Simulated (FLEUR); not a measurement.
**Energy of ZrTiN2 along an even scaling of the cell**

System: ZrTiN2 (R-3m, 4 atoms in the cell).
Method: Kohn-Sham DFT of a periodic cell, PBEsol, all-electron, no spin polarisation (FLEUR MaX-R8.1 (later development tree)).

The 7 runs differ only in the geometry, by an even scaling of the cell at fixed fractional positions. The structure derives from a Materials Project entry.

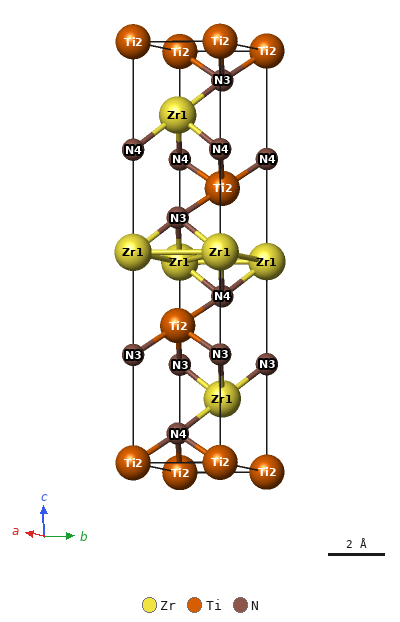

Figure 1. The structure of run 4 (ball-and-stick view of the cell 3 times as large as that of the calculation, set on its symmetry axes, seen at an oblique angle; atoms are numbered from 1 in the order of the input). An atom can appear more than once, as a periodic image.

**Input of run 4**
```
<?xml version="1.0" encoding="UTF-8" standalone="no"?>
<fleurInput fleurInputVersion="0.39">
   <comment>
      ZrTiN2                                                                                              
   </comment>
   <calculationSetup>
      <cutoffs Kmax="4.69" Gmax="14.5" GmaxXC="14.5" numbands="0"/>
      <scfLoop itmax="60" minDistance="0.00001" maxIterBroyd="15" imix="Anderson" alpha="0.05" precondParam="0.0" spinf="2.0" sdNocoIR="T"/>
      <coreElectrons ctail="T" frcor="F" kcrel="0" coretail_lmax="0"/>
      <xcFunctional name="PBEs" relativisticCorrections="F"/>
      <magnetism jspins="1"/>
      <soc l_soc="F" theta="0.0" phi="0.0" spav="F"/>
      <expertModes spex="0" secvar="F"/>
      <geometryOptimization l_f="T" forcealpha="1.0" forcemix="BFGS" epsdisp="0.0005" epsforce="0.0002"/>
      <ldaU l_linMix="F" mixParam="0.05" spinf="1.0"/>
   </calculationSetup>
   <cell>
      <bzIntegration valenceElectrons="34.0" mode="hist" fermiSmearingEnergy="0.00183747">
         <kPointListSelection listName="default-1"/>
         <!-- k-points included here -->
         <xi:include xmlns:xi="http://www.w3.org/2001/XInclude" href="kpts.xml"> </xi:include>
      </bzIntegration>
      <!-- symmetry operations included here -->
      <xi:include xmlns:xi="http://www.w3.org/2001/XInclude" href="sym.xml"> </xi:include>
      <bulkLattice scale="1.0">
         <bravaisMatrix>
            <row-1>    2.9742628587364472     1.7171914620755950     9.6719051740653637</row-1>
            <row-2>   -2.9742628587364472     1.7171914620755950     9.6719051740653637</row-2>
            <row-3>    0.0000000000000000    -3.4343829243401625     9.6719051740653637</row-3>
         </bravaisMatrix>
      </bulkLattice>
   </cell>
   <atomSpecies>
      <species name="Zirconium (Zr)" element="Zr" atomicNumber="40">
         <mtSphere radius="2.28" gridPoints="777" logIncrement="0.016"/>
         <atomicCutoffs lmax="9" lnonsphr="9"/>
         <electronConfig flipSpins="F">
            <coreConfig>(1s1/2) (2s1/2) (2p1/2) (2p3/2) (3s1/2) (3p1/2) (3p3/2) (3d3/2) (3d5/2)</coreConfig>
            <valenceConfig>(4s1/2) (4p1/2) (4p3/2) (5s1/2) (4d3/2) (4d5/2)</valenceConfig>
            <stateOccupation state="(4d3/2)" spinUp="0.400000" spinDown="0.400000"/>
            <stateOccupation state="(4d5/2)" spinUp="0.600000" spinDown="0.600000"/>
         </electronConfig>
         <energyParameters s="5" p="5" d="4" f="4"/>
         <lo type="SCLO" l="0" n="4" eDeriv="0"/>
         <lo type="SCLO" l="1" n="4" eDeriv="0"/>
         <lo type="SCLO" l="1" n="4" eDeriv="1"/>
         <lo type="SCLO" l="2" n="4" eDeriv="2"/>
         <lo type="SCLO" l="3" n="4" eDeriv="2"/>
      </species>
      <species name="Titanium (Ti)" element="Ti" atomicNumber="22">
         <mtSphere radius="2.09" gridPoints="711" logIncrement="0.017"/>
         <atomicCutoffs lmax="9" lnonsphr="9"/>
         <electronConfig flipSpins="F">
            <coreConfig>(1s1/2) (2s1/2) (2p1/2) (2p3/2)</coreConfig>
            <valenceConfig>(3s1/2) (3p1/2) (3p3/2) (4s1/2) (3d3/2) (3d5/2)</valenceConfig>
            <stateOccupation state="(3d3/2)" spinUp="0.400000" spinDown="0.400000"/>
            <stateOccupation state="(3d5/2)" spinUp="0.600000" spinDown="0.600000"/>
         </electronConfig>
         <energyParameters s="4" p="4" d="3" f="4"/>
         <lo type="SCLO" l="0" n="3" eDeriv="0"/>
         <lo type="SCLO" l="1" n="3" eDeriv="0"/>
         <lo type="SCLO" l="1" n="3" eDeriv="1"/>
         <lo type="SCLO" l="2" n="3" eDeriv="2"/>
         <lo type="SCLO" l="3" n="4" eDeriv="2"/>
      </species>
      <species name="Nitrogen (N)" element="N" atomicNumber="7">
         <mtSphere radius="1.59" gridPoints="543" logIncrement="0.019"/>
         <atomicCutoffs lmax="8" lnonsphr="8"/>
         <electronConfig flipSpins="F">
            <coreConfig>(1s1/2)</coreConfig>
            <valenceConfig>(2s1/2) (2p1/2) (2p3/2)</valenceConfig>
            <stateOccupation state="(2p1/2)" spinUp="0.500000" spinDown="0.500000"/>
            <stateOccupation state="(2p3/2)" spinUp="1.000000" spinDown="1.000000"/>
         </electronConfig>
         <energyParameters s="2" p="2" d="3" f="4"/>
         <lo type="SCLO" l="0" n="2" eDeriv="2"/>
         <lo type="SCLO" l="1" n="2" eDeriv="2"/>
         <lo type="SCLO" l="2" n="3" eDeriv="2"/>
      </species>
   </atomSpecies>
   <atomGroups>
      <atomGroup species="Zirconium (Zr)">
         <relPos label="                   1">1.000/2.000 1.000/2.000 1.000/2.000</relPos>
         <force calculate="T" relaxXYZ="TTT"/>
      </atomGroup>
      <atomGroup species="Titanium (Ti)">
         <relPos label="                   2">.0000000000 .0000000000 .0000000000</relPos>
         <force calculate="T" relaxXYZ="TTT"/>
      </atomGroup>
      <atomGroup species="Nitrogen (N)">
         <relPos label="                   3">.2563260000 .2563260000 .2563260000</relPos>
         <relPos label="                   4">-.2563260000 -.2563260000 -.2563260000</relPos>
         <force calculate="T" relaxXYZ="TTT"/>
      </atomGroup>
   </atomGroups>
   <output dos="F" band="F" slice="F">
      <checks vchk="F" cdinf="F"/>
      <bandDOS minEnergy="-.5*Htr" maxEnergy="0.5*Htr" sigma="0.015" storeEVData="T"/>
      <vacuumDOS vacdos="F" integ="F" star="F" nstars="0" locx1="0.0" locy1="0.0" locx2="0.0" locy2="0.0" nstm="0" tworkf="0.0"/>
      <unfoldingBand unfoldBand="F" supercellX="1" supercellY="1" supercellZ="1"/>
      <plotting iplot="0" polar="F">
         <plot TwoD="T" vec1="  1.0  0.0  0.0" vec2="  0.0  1.0  0.0" vec3="  0.0  0.0  1.0" zero="  0.0  0.0  0.0" file="plot"/>
      </plotting>
      <chargeDensitySlicing numkpt="0" minEigenval="0.0" maxEigenval="0.0" nnne="0" pallst="F"/>
      <specialOutput eonly="F"/>
      <moessbauerParams electricFieldGradient="T" isomerShift="T" coreHyperfine="T" valenceHyperfine="T"/>
      <magneticCircularDichroism mcd="F" energyLo="-10.0" energyUp="0.0"/>
   </output>
  <!-- We include the file relax.xml here to enable relaxations (see documentation) -->
  <xi:include xmlns:xi="http://www.w3.org/2001/XInclude" href="relax.xml"> <xi:fallback/> </xi:include>
</fleurInput>
```

Command:
```bash
inpgen -f crystal.txt -profile fastHighL; fleur_MPI
```

Lattice vectors (Å) and fractional positions of run 4:
```
   1.573912    0.908699    5.118152
  -1.573912    0.908699    5.118152
   0.000000   -1.817397    5.118152
Zr  0.500000  0.500000  0.500000
Ti  0.000000  0.000000  0.000000
N   0.256326  0.256326  0.256326
N   0.743674  0.743674  0.743674
```

Run 2 has the same physical settings and fractional positions; its lattice vectors (Å) are:
```
   1.552640    0.896417    5.048979
  -1.552640    0.896417    5.048979
   0.000000   -1.792835    5.048979
```

**Results, with one run withheld**

| run | volume per atom (Å³) | free energy per atom, from the lowest run given (meV) |
| --- | --- | --- |
| 1 | 10.321 | 0.65 |
| 2 | 10.541 | ? |
| 3 | 10.760 | 0.00 |
| 4 | 10.980 | 10.86 |
| 5 | 11.200 | 28.16 |
| 6 | 11.419 | 51.23 |
| 7 | 11.639 | 79.45 |

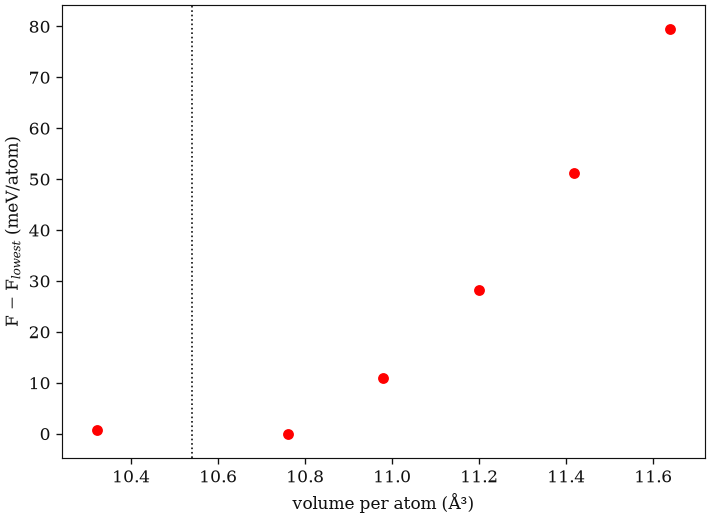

Figure 2. Free energy per atom of the runs given; the dotted line marks run 2.

What should run 2 give?

A cubic polynomial in V^(−2/3) (the Birch–Murnaghan form), fitted to the 6 runs given, misses them by at most 0.04 meV per atom. With x = V^(−2/3) − 0.20171 Å⁻², it reads F = 14.868 − 5936.4 x + 4.7273e+05 x² + 3.3919e+05 x³ (meV per atom). At run 2 it gives −3.68 meV per atom, and the run itself gives −3.69. The fit has its minimum at 10.546 Å³ per atom, where V d²F/dV² gives 280 GPa. Cell shape and fractional positions are held, so this is the stiffness under even scaling; the relaxed bulk modulus wasn't computed.

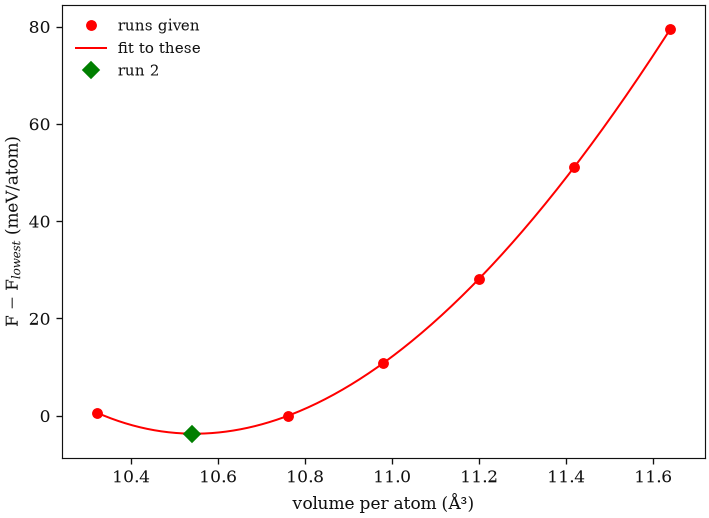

Figure 3. The fit and the withheld run.

**Output (run 2)**
```
Welcome to FLEUR        (www.flapw.de)
      MaX-Release 8.1          (www.max-centre.eu)

 ========== k-point set info ==========
 Selected k-point list: default-1
 k-point list type: mesh
 10 x 10 x 10
 Number of k points: 116

 ------------Calculation Setup---------------------------
 Number of MPI-tasks      :            1
 Number of PE/node        :            1
 Number of OMP-threads    :            1
 Most efficient MPI parallelization for:
           1           2           4          29          58         116
 Additional eigenvalue parallelization possible
 Number of basis functions:          658
 Approximate size of matrices (H+S) per k-point:         0.006 GB
 --------------------------------------------------------

 Iteration:     1   Distance:      26.86167433 me/bohr^3

 Iteration:     2   Distance:      21.89314696 me/bohr^3

 Iteration:     3   Distance:       7.95974878 me/bohr^3

 Iteration:     4   Distance:       8.18086436 me/bohr^3

 Iteration:     5   Distance:       8.28165649 me/bohr^3

 Iteration:     6   Distance:       0.81167475 me/bohr^3

 Iteration:     7   Distance:       0.91969185 me/bohr^3

 Iteration:     8   Distance:       0.30638174 me/bohr^3

 Iteration:     9   Distance:       0.20082556 me/bohr^3

 Iteration:    10   Distance:       0.06424941 me/bohr^3

 Iteration:    11   Distance:       0.04314486 me/bohr^3

 Iteration:    12   Distance:       0.00743074 me/bohr^3

 Iteration:    13   Distance:       0.00797111 me/bohr^3

 Iteration:    14   Distance:       0.00131465 me/bohr^3

 Iteration:    15   Distance:       0.00031310 me/bohr^3

 Iteration:    16   Distance:       0.00026018 me/bohr^3

 Iteration:    17   Distance:       0.00018484 me/bohr^3

 Iteration:    18   Distance:       0.00013897 me/bohr^3

 Iteration:    19   Distance:       0.00002586 me/bohr^3

 Iteration:    20   Distance:       0.00001285 me/bohr^3

 Iteration:    21   Distance:       0.00000680 me/bohr^3

 ********************************************************************
 Run finished successfully
 Stop message:
   all done
 ********************************************************************
```

Wall times with 4 atoms in the input: PBEsol equation of state (6 runs), 5.2 to 6.6 min each; PBEsol single point, 10 min. They ran on one thread of Arm Neoverse V2. Each time covers all that its run computed. The hosts were shared, so the times are rough.
